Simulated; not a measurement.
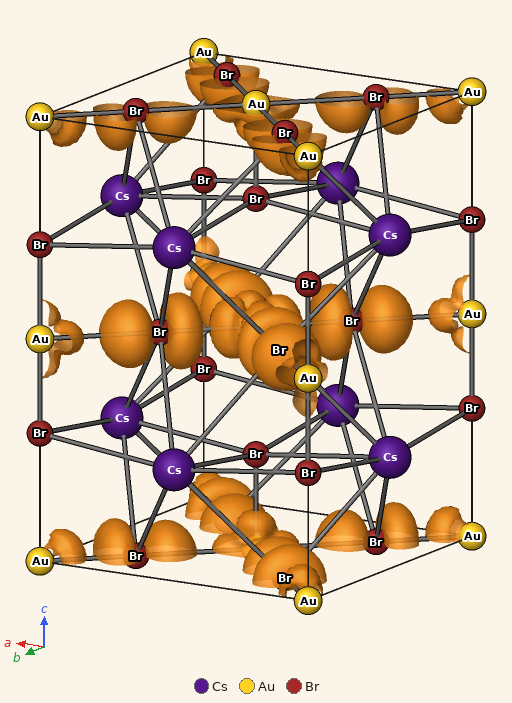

CsAuBr3. Density of the Kohn–Sham states from +1.0 to +1.6 eV about the valence-band maximum (the bottom of the conduction band), scaled to one electron a cell: orange surface at 0.01 1/Å³, in the conventional cell seen at an oblique angle.

Space group I4/mmm; not relaxed (largest force 0.6 eV/Å). Spin-orbit coupling, left out here, splits and shifts the levels of such heavy elements, by tenths of an eV up to several eV.

Theory: DFT r2SCAN, scalar-relativistic, plane waves, PAW.

In a PAW calculation such maps are meaningful between the atoms, not at the nuclei.

```yaml
crystal:
  lattice:
    - [7.75920, 0.00000, 0.00000]
    - [0.00000, 7.75920, 0.00000]
    - [0.00000, 0.00000, 11.30790]
  atoms:
    - { symbol: Cs, position: [0.00000, 0.50000, 0.25000] }
    - { symbol: Cs, position: [0.50000, 0.00000, 0.75000] }
    - { symbol: Cs, position: [0.50000, 0.00000, 0.25000] }
    - { symbol: Cs, position: [0.00000, 0.50000, 0.75000] }
    - { symbol: Au, position: [0.00000, 0.00000, 0.00000] }
    - { symbol: Au, position: [0.50000, 0.50000, 0.50000] }
    - { symbol: Au, position: [0.50000, 0.50000, 0.00000] }
    - { symbol: Au, position: [0.00000, 0.00000, 0.50000] }
    - { symbol: Br, position: [0.22200, 0.22200, 0.00000] }
    - { symbol: Br, position: [0.72200, 0.72200, 0.50000] }
    - { symbol: Br, position: [0.77800, 0.22200, 0.00000] }
    - { symbol: Br, position: [0.27800, 0.72200, 0.50000] }
    - { symbol: Br, position: [0.77800, 0.77800, 0.00000] }
    - { symbol: Br, position: [0.27800, 0.27800, 0.50000] }
    - { symbol: Br, position: [0.22200, 0.77800, 0.00000] }
    - { symbol: Br, position: [0.72200, 0.27800, 0.50000] }
    - { symbol: Br, position: [0.50000, 0.50000, 0.21220] }
    - { symbol: Br, position: [0.00000, 0.00000, 0.71220] }
    - { symbol: Br, position: [0.00000, 0.00000, 0.28780] }
    - { symbol: Br, position: [0.50000, 0.50000, 0.78780] }
```

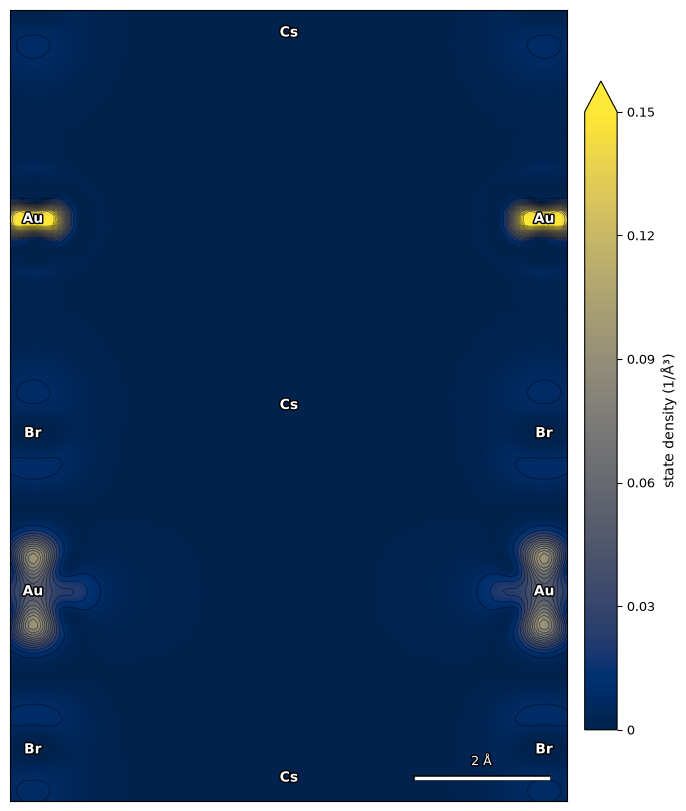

Also shown: a map on the (010) plane of the conventional cell.

Q: Which atoms and orbitals make up these states?

A: Projected on a minimal set of atomic orbitals (Löwdin), they are Br 4p (65 %) and Au 5d (30 %).
- In space (atomic cells sized by Bader volumes) the density divides as Br about 65 %, Au about 35 % and Cs little.
- It nearly vanishes midway along the shortest Au–Br contact.
- Little of the density lies between the atoms' surroundings.

Cost: of two timed runs behind this (inputs of 10 atoms), the shorter needed 40 s of wall time and the longer 90 s, on 2 threads of Arm Neoverse V1. Launch command: `dft run input.yaml --threads 2 --pin off --max-ram 4096MiB --backend cpu --events-out ev --progress --plain --runs-dir out`. The hosts were shared with other jobs. The program was a development build.
